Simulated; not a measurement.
# Run report: GaN, geometry relaxation (part 1 of 3)

- system: GaN (slab, 24 atoms in the cell)
- method: DFT PBE+D3(BJ), scalar-relativistic, plane waves, PAW, no spin polarisation

The structure derives from an entry of the Crystallography Open Database. The input holds or restrains some coordinates. It belongs to a series of runs on one base structure; here: clean slab, lower planes held.

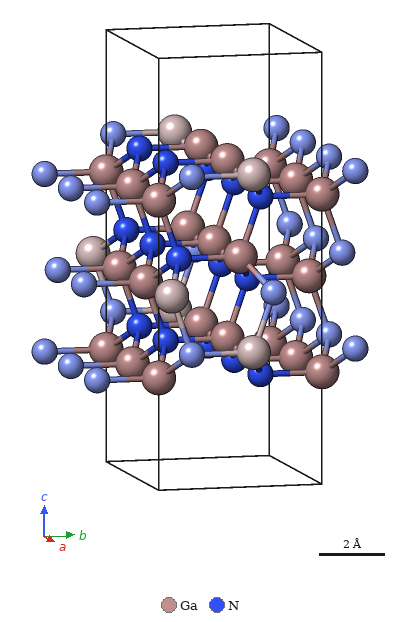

Figure 1. The input geometry (ball-and-stick view of the cell of the calculation, with the vacuum cut short, seen slightly off an axis; neighbours outside the cell are drawn fainter). An atom can appear more than once, as a periodic image. Near neighbours in the periodic cell (some may lie outside the picture): Ga has 3 N at 1.95 to 1.96 Å; N has 3 Ga at 1.95 to 1.96 Å; Ga has 4 N at 1.95 to 1.96 Å; N has 4 Ga at 1.95 to 1.96 Å.

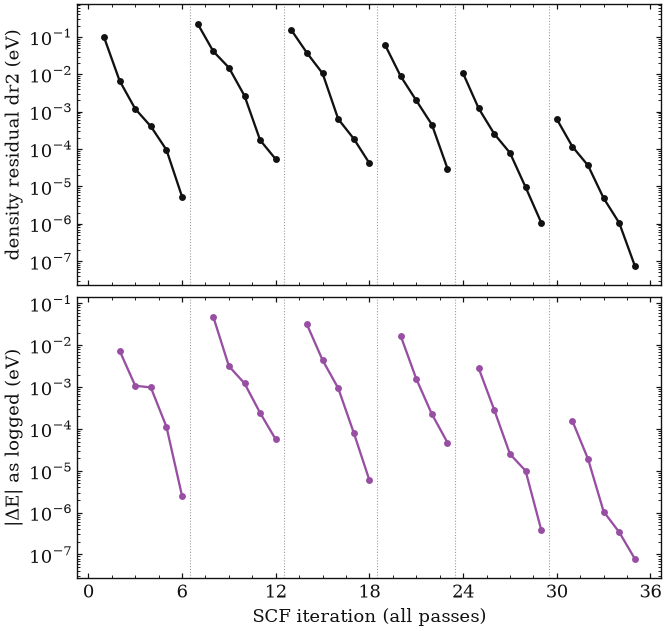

Figure 2. Convergence of the self-consistent field: density residual dr2 and size of the energy change against the SCF iteration. The dotted lines part the SCF passes of the relaxation: geometry steps, rejected trials and re-solves on a re-selected basis. The 6 passes take 5 to 6 iterations each, 35 in all.

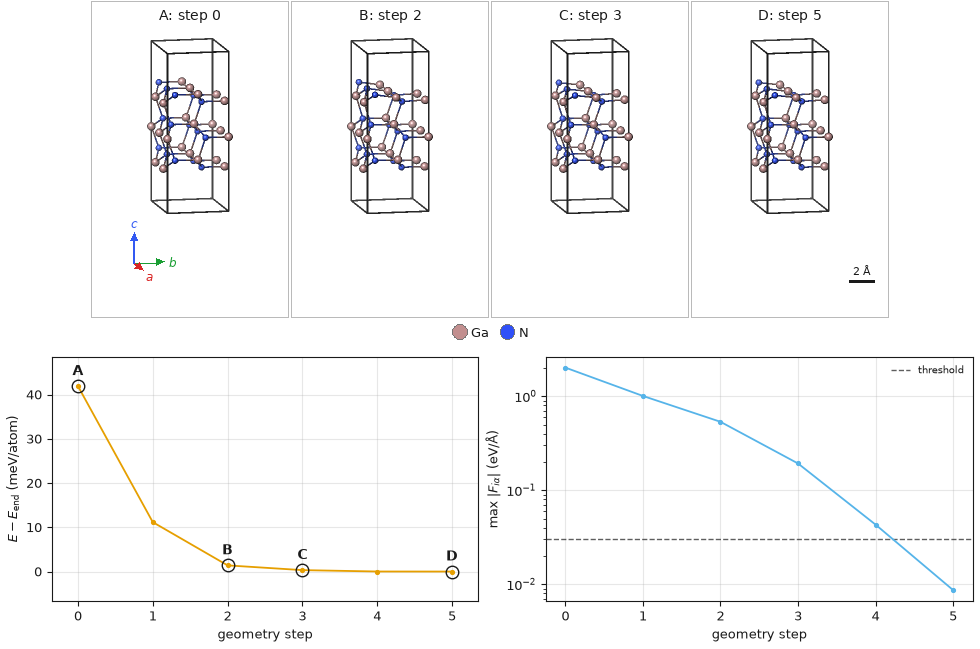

Figure 3. Frames of the restrained relaxation (ball-and-stick view of the cell of the calculation, with the vacuum cut short (origin shifted), seen slightly off an axis) above the curves, on which the letters mark them (the first geometry is step 0 here and step 1 in the log).

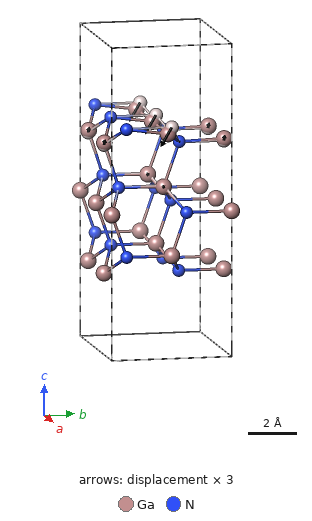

Figure 4. Start (faint) and end (solid) with the displacements as black arrows, magnified 3 times (ball-and-stick view of the cell of the calculation, with the vacuum cut short (origin shifted), seen slightly off an axis). The largest moves, 0.32 Å, are those of Ga21 and Ga22. Largest moves by element: Ga 0.32 Å, N 0.03 Å. The cell doesn't change. Among the contacts that change: Ga21–N23 1.962 → 1.825 Å, N15–Ga17 1.954 → 2.050 Å, Ga13–N19 1.954 → 2.035 Å, Ga17–N23 1.954 → 1.898 Å. Among the angles that change: Ga13–N19–Ga21 109.7° → 99.5°, N19–Ga21–N23 109.2° → 118.5°, Ga17–N19–Ga21 109.2° → 115.1°. After 5 geometry steps the energy has fallen by 41.9 meV per atom. Largest force component left free by the constraints: 2 eV/Å at the start, 0.0087 eV/Å at the end. (Atoms are counted from 1 in the order of the input.)

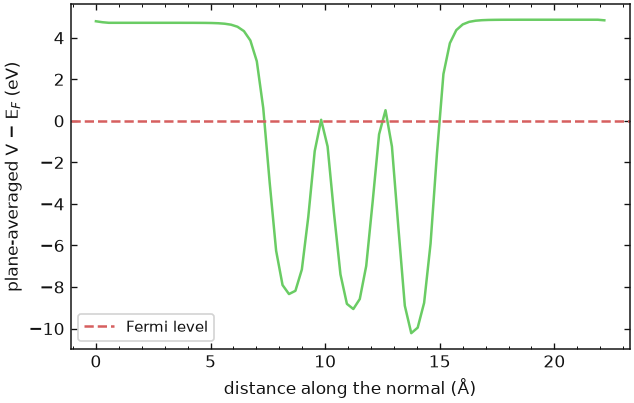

Figure 5. Plane average of the electrostatic potential energy of an electron across the cell, from the Fermi level. The vacuum level lies 4.87 eV above the Fermi level on the upper side and 4.72 eV on the lower.

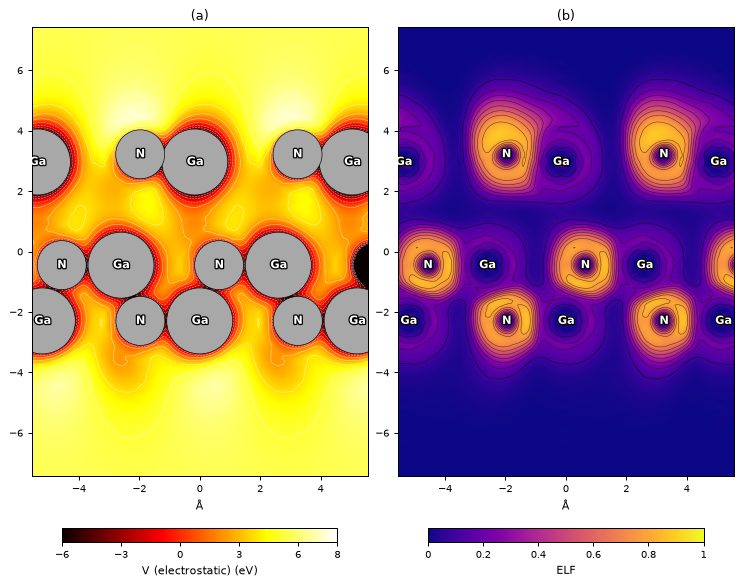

Figure 6. (a) electrostatic potential energy of an electron; (b) ELF on the (100) plane of the calculation cell, a cut from vacuum to vacuum. Grey discs, where drawn, cover atomic cores. Atoms in the plane: Ga and N. Ga–N (1.82 Å): the ELF is about 0.55 at the midpoint. Ga–N (1.95 Å): the ELF is about 0.45 at the midpoint. In a PAW calculation such maps are meaningful between the atoms, not at the nuclei.

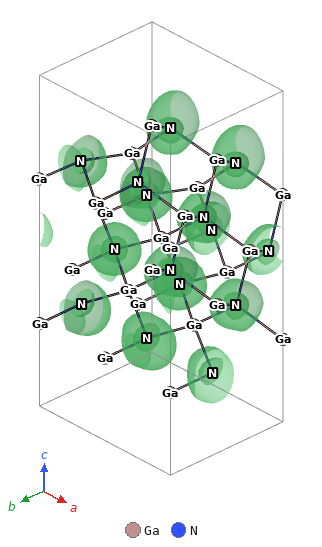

Figure 7. Isosurface of the electron localisation function at 0.7 (green), seen at an oblique angle. Core shells and regions of very low density are left out. Sticks mark near contacts. Values along some short contacts: Ga–N (1.82 Å): the ELF is about 0.55 at the midpoint. Ga–N (1.90 Å): the ELF is about 0.50 at the midpoint.

These pictures come from the run below.

Input:
```yaml
crystal:
  lattice:
    - [6.3931260417, 0.0, 0.0]
    - [0.0, 5.2085710379, 0.0]
    - [0.0, 0.0, 22.459377822]
  atoms:
    - { symbol: Ga, position: [0.5, 0.000811033, 0.3561986473] }
    - { symbol: Ga, position: [0.0, 0.000811033, 0.3561986473] }
    - { symbol: "N", position: [0.5, 0.624188967, 0.3561986473] }
    - { symbol: "N", position: [0.0, 0.624188967, 0.3561986473] }
    - { symbol: Ga, position: [0.75, 0.500811033, 0.3972847481] }
    - { symbol: Ga, position: [0.25, 0.500811033, 0.3972847481] }
    - { symbol: "N", position: [0.75, 0.124188967, 0.3972847481] }
    - { symbol: "N", position: [0.25, 0.124188967, 0.3972847481] }
    - { symbol: Ga, position: [0.75, 0.000811033, 0.4794569496] }
    - { symbol: Ga, position: [0.25, 0.000811033, 0.4794569496] }
    - { symbol: "N", position: [0.75, 0.624188967, 0.4794569496] }
    - { symbol: "N", position: [0.25, 0.624188967, 0.4794569496] }
    - { symbol: Ga, position: [0.0, 0.500811033, 0.5205430504] }
    - { symbol: Ga, position: [0.5, 0.500811033, 0.5205430504] }
    - { symbol: "N", position: [0.0, 0.124188967, 0.5205430504] }
    - { symbol: "N", position: [0.5, 0.124188967, 0.5205430504] }
    - { symbol: Ga, position: [0.0, 0.000811033, 0.6027152519] }
    - { symbol: Ga, position: [0.5, 0.000811033, 0.6027152519] }
    - { symbol: "N", position: [0.0, 0.624188967, 0.6027152519] }
    - { symbol: "N", position: [0.5, 0.624188967, 0.6027152519] }
    - { symbol: Ga, position: [0.25, 0.500811033, 0.6438013527] }
    - { symbol: Ga, position: [0.75, 0.500811033, 0.6438013527] }
    - { symbol: "N", position: [0.25, 0.124188967, 0.6438013527] }
    - { symbol: "N", position: [0.75, 0.124188967, 0.6438013527] }
basis:
  ecutwfc: 420
kpoints:
  mp_grid: { grid: [3, 3, 1] }
hamiltonian:
  xc: pbe
  dispersion: d3bj
scf:
  occupations: { method: gaussian, width: 0.05 }
output:
  forces: true
  eigenvalues: true
  write_density: true
  write_potential: true
  elf: true
  volumetric_format: npy
relax:
  adjacent_minimum: "off"
  f_tol: 0.03
  max_steps: 70
  constraints: [{ sites: [0, 1, 2, 3, 4, 5, 6, 7, 8, 9, 10, 11] }]
efield:
  axis: 3
  dipole_correction: true
  ramp_width: 0.04
```

Launch command:
```bash
dft run input.yaml --threads 4 --pin off --max-ram 10240MiB --backend cpu --events-out ev --progress --plain --runs-dir out
```

What the program printed:
```
Engine: dft, x86_64-unknown-linux-gnu
Pseudopotentials: kind: paw
Pseudopotential: Ga, paw, valence charge 13, recommended cutoff 420 eV (normal), Ga.paw
Pseudopotential: N, paw, valence charge 5, recommended cutoff 420 eV (normal), N.paw
Functional definition: PBE
  parameter kappa = 0.804
  parameter beta = 0.06672455060314922
  exchange = pbe_x(kappa = kappa, mu = beta*pi^2/3)
  correlation = pbe_c(beta = beta)
Crystal: 24 atoms, lattice volume = 747.876 Å³
Basis set: ecut = 420 eV, 14671 PW (Γ), exchange–correlation on 90×72×320 points (8 copies of the dense FFT grid, shifted against one another)
Bands: 132, of which v1, the nominal top of the filled ones, is band 108 counted from 1 (107 counted from 0)
Symmetry: 4 space group operations
k-points: 4 of 9 (time reversal used)
Non-local potential: Ga, projectors of the file, l = 0: 2, l = 1: 2, l = 2: 3, l = 3: 1
Non-local potential: N, projectors of the file, l = 0: 2, l = 1: 2, l = 2: 1
PAW form: soft (Blöchl's): semilocal exchange-correlation on the pseudo side does not see the compensation charge
PAW one-centre angular grid: Ga, 590 points (default); XC on 64 Gauss nodes
PAW one-centre angular grid: N, 110 points (default); XC on 64 Gauss nodes
Initial density: superposition of atomic densities (neutral atoms: chi_scale 0, normalization atom), corrected by the library's trained network
Initial wavefunctions: pseudopotential atomic-orbital guess
Functional: x = pbe(κ = 0.804, μ = 0.2195149727645171), c = pbe(β = 0.06672455060314922)
SCF iter   1: F=—  HF=-50010.933963 eV  |F-HF|=—  |Δ(HF+E_count)|=         —  Δρ=2.21e-3  dr2=9.93e-2  ethr=1.77e-3  p=0.000 e·Å  D=3.04e-14 V/Å  ΔV_dip=-0.00 eV  dr2_dipole=1.59e-8  V_vac-E_F(+/−)=4.63/4.63 eV  ⟨swp⟩=6.5  Hψ=2111  notcnv=0  defer=51
efield: sawtooth ramp at fractional position 0.9800 (placed from the atoms, in the widest stretch of the axis that holds none; the zero of the levels goes with the place), width 0.0400; the density the first Hamiltonian is built on has a dipole p = 0.000 e·Å; the dipole correction subtracts the counter field D = 3.04e-14 V/Å, which shifts the + side's vacuum level by -0.00 eV against the − side's; the planar-averaged density in the ramp window peaks in size at 1.5e-5 e/Å³
preconditioner: auto → Resta (q_TF=auto, 2.218 Å⁻¹)  ε∞=2.7  [insulator: Δε(μ)=0.311 eV  Ē_g=15.308 eV  σ=0.050 eV  W_gap=1.00  n_scr=128 (ndim 8)  ℏωp=20.0 eV  f_vac=0.581  D(μ)=0.00/eV (n_scr^D=0)  ε∞_Penn≈2.7  vacuum switching on, ρ_ref=1.7e-2 e/Å³]
SCF iter   2: F=—  HF=-50010.926522 eV  |F-HF|=—  |Δ(HF+E_count)|=   7.44e-3  Δρ=9.51e-4  dr2=6.73e-3  ethr=4.60e-5  p=-0.000 e·Å  D=-1.66e-5 V/Å  ΔV_dip=0.00 eV  dr2_dipole=3.67e-8  V_vac-E_F(+/−)=4.79/4.79 eV  ⟨swp⟩=2.0  Hψ=755  notcnv=0  defer=79
SCF iter   3: F=—  HF=-50010.927598 eV  |F-HF|=—  |Δ(HF+E_count)|=   1.08e-3  Δρ=4.55e-4  dr2=1.19e-3  ethr=3.11e-6  p=0.000 e·Å  D=6.74e-6 V/Å  ΔV_dip=-0.00 eV  dr2_dipole=4.24e-9  V_vac-E_F(+/−)=4.78/4.78 eV  ⟨swp⟩=2.0  Hψ=880  notcnv=0  defer=79
SCF iter   4: F=—  HF=-50010.928580 eV  |F-HF|=—  |Δ(HF+E_count)|=   9.81e-4  Δρ=2.36e-4  dr2=4.05e-4  ethr=5.49e-7  p=-0.000 e·Å  D=-1.12e-5 V/Å  ΔV_dip=0.00 eV  dr2_dipole=2.03e-8  V_vac-E_F(+/−)=4.80/4.80 eV  ⟨swp⟩=3.5  Hψ=1060  notcnv=0  defer=79
SCF iter   5: F=—  HF=-50010.928693 eV  |F-HF|=—  |Δ(HF+E_count)|=   1.13e-4  Δρ=9.66e-5  dr2=9.53e-5  ethr=1.87e-7  p=0.000 e·Å  D=6.02e-6 V/Å  ΔV_dip=-0.00 eV  dr2_dipole=7.84e-9  V_vac-E_F(+/−)=4.81/4.81 eV  ⟨swp⟩=2.0  Hψ=879  notcnv=0  defer=79
SCF iter   6: F=-50010.928693 eV  HF=-50010.928690 eV  |F-HF|=3.08e-6  |Δ(HF+E_count)|=   2.49e-6  Δρ=2.69e-5  dr2=5.30e-6  ethr=1.04e-8  p=-0.000 e·Å  D=-1.13e-6 V/Å  ΔV_dip=0.00 eV  dr2_dipole=2.46e-10  V_vac-E_F(+/−)=4.81/4.81 eV  ⟨swp⟩=24.8  Hψ=6389  notcnv=0
SCF 1 converged in 6 iterations: F = -50010.928693 eV  dr2 = 5.30e-6
  greatest PAW one-centre occupation: 0.996 electrons in one spin orbital (limit 2), on the Ga atom at site 21 (counted from 0), in its partial waves of l = 2
relax step   1: F+E_penalty+E_count = -50010.92869336 eV  Δ(F+E_penalty+E_count) = +0.000e0 eV  max|allowed force component| = 2.017e0 eV/Å  Δτ_max = 0.0000 Å  (6 SCF iters, dr2 threshold 2.25e-5 eV, accepted)
Initial density: handed on by an earlier stage of this run
Initial wavefunctions: those handed on with the density
iter 1 solved again at ethr=1.04e-4 eV; its pass at ethr=3.10e-3 eV (dr2=2.24e-1 eV) is discarded
SCF iter   1: F=—  HF=-50011.718836 eV  |F-HF|=—  |Δ(HF+E_count)|=         —  Δρ=8.22e-3  dr2=2.25e-1  ethr=1.04e-4  p=-0.000 e·Å  D=-5.00e-6 V/Å  ΔV_dip=0.00 eV  dr2_dipole=1.58e-3  V_vac-E_F(+/−)=4.73/4.73 eV  ⟨swp⟩=1.8  Hψ=1974  notcnv=0  defer=77
efield: sawtooth ramp at fractional position 0.9800 (handed on by an earlier solve), width 0.0400; the density the first Hamiltonian is built on has a dipole p = -0.000 e·Å; the dipole correction subtracts the counter field D = -5.00e-6 V/Å, which shifts the + side's vacuum level by +0.00 eV against the − side's; the planar-averaged density in the ramp window peaks in size at 7.7e-6 e/Å³
preconditioner: auto → Resta (q_TF=auto, 2.218 Å⁻¹)  ε∞=2.7  [insulator: Δε(μ)=0.627 eV  Ē_g=15.466 eV  σ=0.050 eV  W_gap=1.00  n_scr=128 (ndim 8)  ℏωp=20.0 eV  f_vac=0.586  D(μ)=0.00/eV (n_scr^D=0)  ε∞_Penn≈2.7  vacuum switching on, ρ_ref=1.7e-2 e/Å³]
SCF iter   2: F=—  HF=-50011.670883 eV  |F-HF|=—  |Δ(HF+E_count)|=   4.80e-2  Δρ=3.70e-3  dr2=4.13e-2  ethr=1.04e-4  p=0.016 e·Å  D=3.85e-3 V/Å  ΔV_dip=-0.09 eV  dr2_dipole=6.73e-4  V_vac-E_F(+/−)=4.68/4.77 eV  ⟨swp⟩=2.0  Hψ=864  notcnv=0  defer=77
SCF iter   3: F=—  HF=-50011.667713 eV  |F-HF|=—  |Δ(HF+E_count)|=   3.17e-3  Δρ=1.60e-3  dr2=1.51e-2  ethr=1.91e-5  p=-0.012 e·Å  D=-2.95e-3 V/Å  ΔV_dip=0.07 eV  dr2_dipole=1.52e-5  V_vac-E_F(+/−)=4.83/4.76 eV  ⟨swp⟩=2.0  Hψ=882  notcnv=0  defer=77
SCF iter   4: F=—  HF=-50011.666484 eV  |F-HF|=—  |Δ(HF+E_count)|=   1.23e-3  Δρ=4.87e-4  dr2=2.66e-3  ethr=6.98e-6  p=-0.021 e·Å  D=-5.18e-3 V/Å  ΔV_dip=0.12 eV  dr2_dipole=9.95e-5  V_vac-E_F(+/−)=4.87/4.76 eV  ⟨swp⟩=2.0  Hψ=884  notcnv=0  defer=77
SCF iter   5: F=—  HF=-50011.666242 eV  |F-HF|=—  |Δ(HF+E_count)|=   2.42e-4  Δρ=1.39e-4  dr2=1.73e-4  ethr=1.23e-6  p=-0.018 e·Å  D=-4.31e-3 V/Å  ΔV_dip=0.10 eV  dr2_dipole=1.15e-5  V_vac-E_F(+/−)=4.86/4.77 eV  ⟨swp⟩=2.5  Hψ=676  notcnv=0  defer=80
SCF iter   6: F=-50011.666260 eV  HF=-50011.666298 eV  |F-HF|=3.74e-5  |Δ(HF+E_count)|=   5.61e-5  Δρ=7.97e-5  dr2=5.35e-5  ethr=4.63e-8  p=-0.020 e·Å  D=-4.92e-3 V/Å  ΔV_dip=0.11 eV  dr2_dipole=1.46e-6  V_vac-E_F(+/−)=4.87/4.76 eV  ⟨swp⟩=24.2  Hψ=6290  notcnv=0
SCF 2 converged in 6 iterations: F = -50011.666260 eV  dr2 = 5.35e-5
  greatest PAW one-centre occupation: 0.996 electrons in one spin orbital (limit 2), on the Ga atom at site 17 (counted from 0), in its partial waves of l = 2
relax step   2: F+E_penalty+E_count = -50011.66626027 eV  Δ(F+E_penalty+E_count) = -7.376e-1 eV  max|allowed force component| = 1.007e0 eV/Å  Δτ_max = 0.1948 Å  (6 SCF iters, dr2 threshold 1.00e-4 eV, accepted)
```

A run of the PBE+D3(BJ) relaxation behind this (24 atoms in its input) took 3.1 min on 4 threads of Arm Neoverse N1, with a peak memory of 1.9 GiB. The host was shared, so the time is rough. The program was a development build.
